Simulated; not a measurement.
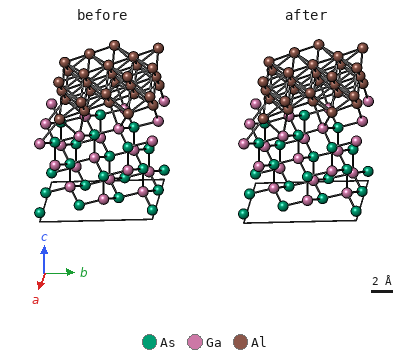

The structure of an interface cell of composition Al₅Ga₃As₃ before (left) and after (right) a relaxation, at one scale.

A ball-and-stick model of the 2 × 1 repeat of the cell, outlined in the plane, without the vacuum, seen from a free direction.

Case: film shifted by (0.5, 0.5) in the plane.

Computed with an electronic-structure code, DFT PBE, scalar-relativistic, plane waves, PAW. (plane-wave cutoff 420 eV; k-point mesh 9 × 4 × 1; occupations gaussian; smearing width 0.1 eV; no spin polarisation; dipole correction; atoms relaxed in a fixed cell; force threshold 0.03 eV/Å; at most 70 steps)

### What changed between the two?

Over 3 accepted moves (4 points after the start) the energy falls by 0.305 eV per cell of the calculation. The largest force component goes from 0.86 to 0.023 eV/Å. The line search rejected the trial step at point 3 of the run, counted from 0. An Al atom moves most relative to the layer's centre: 0.18 Å at 17° to the normal (+c side). By element the largest moves are Al 0.18 Å, Ga 0.15 Å, As 0.13 Å. The cell stays as it was. Near-neighbour distances that change, for instance: Al–Ga 2.494 → 2.627 Å, Al–Al 2.927 → 2.823 Å, Al–Al 2.854 → 2.751 Å, Al–Al 2.930 → 2.849 Å. Among the angles between lasting bonds that change: As–Ga–Al 92.0° → 96.5°, As–Ga–Al 99.0° → 102.6°, Al–Ga–Al 66.1° → 62.8°. The run took 8.8 min on 4 threads of Intel(R) Xeon(R) Gold 6455B (Sapphire Rapids), with other jobs on the host, peak memory 5.9 GiB.
